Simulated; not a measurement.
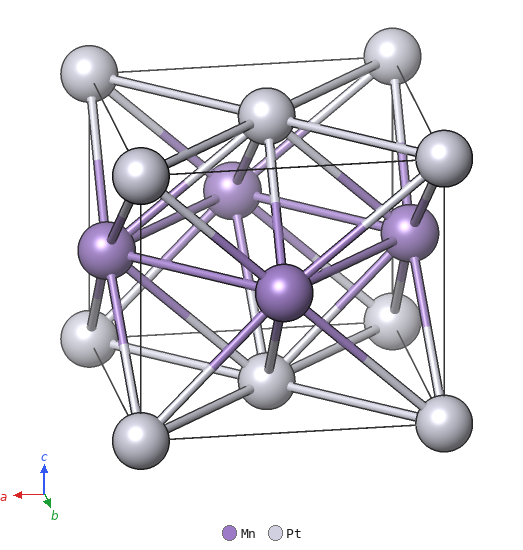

Structure drawing (ball-and-stick), viewed from a general direction. Atoms at the boundary of the conventional unit cell (the box) are drawn once for each face, edge or corner they touch. Cell: a = 4.002 Å, b = 4.002 Å, c = 3.660 Å, α = 90.00°, β = 90.00°, γ = 90.00°.

Describe the crystal.

The structure is one of MnPt. It takes space group Cm (No. 8) on a base-centred monoclinic lattice. Content of the cell: 2 Mn, 2 Pt (Z = 2). Within bonding distance, the neighbour counts come to Mn 12 and Pt 12.

Its origin is a structure as deposited in the Crystallography Open Database. The cell was then strained or its atoms displaced on purpose. It was the input of a calculation with the program.

At this level of theory the run's own cell isn't at rest (force components up to 0.8 eV/Å), so its distances can differ from those at equilibrium, the more so the softer the solid.

Cost: the PBEsol single point behind this (2 atoms in its input) needed 3.8 min of wall time on one thread of Arm Neoverse V1, with a peak memory of 1.3 GiB. The host was shared, and the program was a development build.
